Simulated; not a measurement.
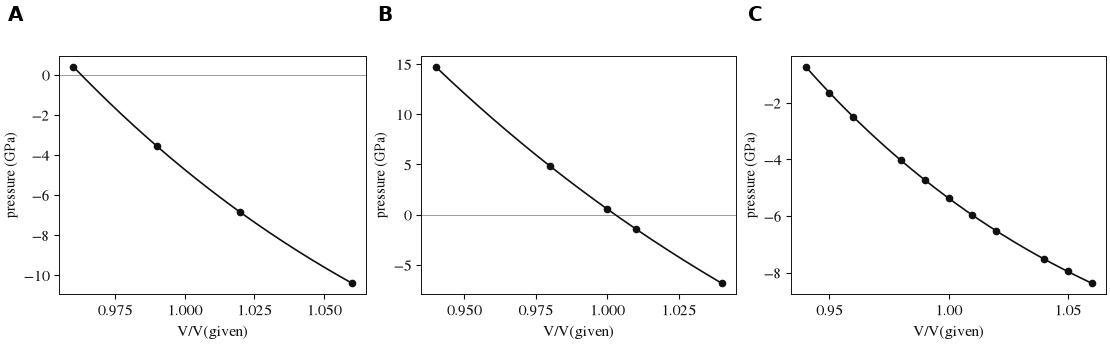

Each panel shows the pressure against V/V(given) for one of these solids: AlN, P6_3mc (No. 186), 10.4 Å³/atom; Zn, P6_3/mmc (No. 194), 15.2 Å³/atom; ZnCu, Pm-3m (No. 221), 12.8 Å³/atom.

Calculation: periodic Kohn-Sham DFT of a crystal at fixed atoms, scaled to the stated factor times the given cell; pressure positive in compression, energy less spherical unpolarised free atoms. Level: PBEsol.

Match the panels to the solids.

A is ZnCu (pressure from −10.4 GPa to 0.4 GPa); B is AlN (pressure from −6.8 GPa to 14.7 GPa); C is Zn (pressure from −8.373 GPa to −0.726 GPa).

For AlN, limits of the calculation: PAW files made with PBE; the atomic fractions, and in a volume scan the shape, are frozen while scaling, which makes layered, chain and framework solids too stiff.

For Zn, limits of the calculation: no gap: field gradients move with the k mesh; the volumes run don't bracket the minimum of the energy, so any equilibrium value is extrapolated; the atomic fractions, and in a volume scan the shape, are frozen while scaling, which makes layered, chain and framework solids too stiff.

Time and hardware: 20 timed runs behind this (inputs of 2 to 4 atoms) needed 4.4 to 50 s of wall time each (median 13 s), on one thread of Arm Neoverse V1 or Arm Neoverse V2. The hosts were shared, so the times are rough. The program was a development build.
